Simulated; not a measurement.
System: ZrS₂ (a slab or sheet, periodic in two directions).

Starting cell:
```yaml
crystal:
  lattice:
    - [3.64820, 0.00000, 0.00000]
    - [-1.82410, 3.15940, 0.00000]
    - [0.00000, 0.00000, 31.84280]
  atoms:
    - { symbol: S, position: [0.66667, 0.33333, 0.45419] }
    - { symbol: Zr, position: [0.00000, 0.00000, 0.50000] }
    - { symbol: S, position: [0.33333, 0.66667, 0.54581] }
```

Input of one of the runs behind the figure:
```
crystal:
  lattice:
    - [3.6481572915, 0.0, 0.0]
    - [-1.8240786457, 3.1593968914, 0.0]
    - [0.0, 0.0, 44.2705330929]
  atoms:
    - { symbol: S, position: [0.6666666667, 0.3333333333, 0.3968245252] }
    - { symbol: Zr, position: [0.0, 0.0, 0.4297768421] }
    - { symbol: S, position: [0.3333333333, 0.6666666667, 0.462729159] }
    - { symbol: S, position: [0.1666666667, 0.3333333333, 0.537270841] }
    - { symbol: Zr, position: [0.5, 0.0, 0.5702231579] }
    - { symbol: S, position: [0.8333333333, 0.6666666667, 0.6031754748] }
  periodic: [true, true, false]
basis:
  ecutwfc: 420
kpoints:
  mp_grid: { grid: [12, 12, 1] }
  band_path:
    path:
      - [0, 0, 0]
      - [0.5, 0, 0]
      - [0.3333333333333, 0.3333333333333, 0]
      - [0, 0, 0]
    npoints: 8
hamiltonian:
  xc: pbe
  dispersion: d3bj
scf:
  occupations: { method: gaussian, width: 0.02 }
output:
  forces: true
  stress: true
  eigenvalues: true
  write_density: true
  write_potential: true
  elf: true
  volumetric_format: npy
relax:
  adjacent_minimum: "off"
  f_tol: 0.01
  max_steps: 50
  constraints: [{ sites: [0, 3], fix: xy }]
```

Run as:
```bash
dft run input.yaml --threads 2 --pin off --max-ram 5120MiB --backend cpu --events-out ev --progress --plain --runs-dir out
```

Computed with an electronic-structure code: two copies of the given sheet stacked at its own cell, the upper one shifted in fractions of a and b and turned or not by 180 degrees, heights relaxed, the binding energy counts from two free sheets, negative where bound, plane waves with PAW datasets, Γ-centred k mesh. Level: PBE with D3(BJ), no spin polarisation.

- wave cutoff: 420 eV
- k mesh: 12×12×1
- occupations: Gaussian
- smearing width: 0.02 eV
- boundary: isolated

Key: 1 = shift (0, 0); 2 = shift (0.333, 0.667); 3 = shift (0.667, 0.333); 4 = shift (0.5, 0); 5 = turned, shift (0, 0); 6 = turned, shift (0.333, 0.667); 7 = turned, shift (0.667, 0.333); 8 = turned, shift (0.5, 0).

Predict the binding energy of the bilayer in each stacking.

The lowest is no. 1, at −24.12 meV/Å²; the next, no. 6, is 1.54 meV/Å² higher. In rising order: no. 1 (−24.12), no. 6 (−22.58), no. 7 (−22.58), no. 8 (−21.41), no. 2 (−21.34), no. 4 (−18.77), no. 5 (−16.78), no. 3 (−16.74), in meV/Å². The distance between centres, in Å, is 5.743 for no. 1, 5.889 for no. 2, 6.269 for no. 3, 6.084 for no. 4, 6.268 for no. 5, 5.823 for no. 6, 5.823 for no. 7 and 5.901 for no. 8. The gap on sampled points, in eV, is 1.036 for no. 1, 0.940 for no. 2, 1.014 for no. 3, 0.966 for no. 4, 0.972 for no. 5, 1.049 for no. 6, 1.049 for no. 7 and 1.006 for no. 8.

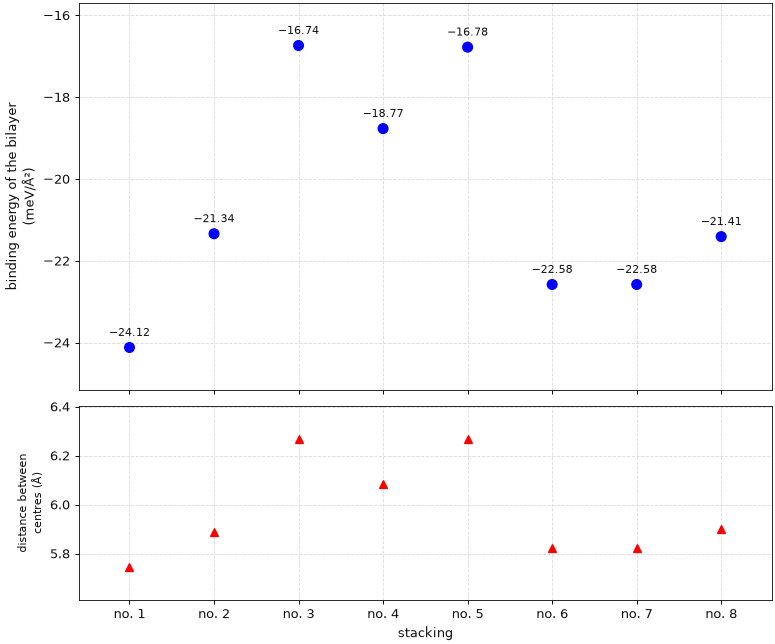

Keep in mind: symmetry narrowed by constraints.

Run times: 8 of the runs behind this (PBE+D3(BJ) relaxation; inputs of 6 atoms) needed 52 s to 3 min of wall time each (median 85 s), on 2 threads of Intel Xeon Platinum 8259CL (Skylake/Cascade Lake). The hosts were shared, and the program was a development build.
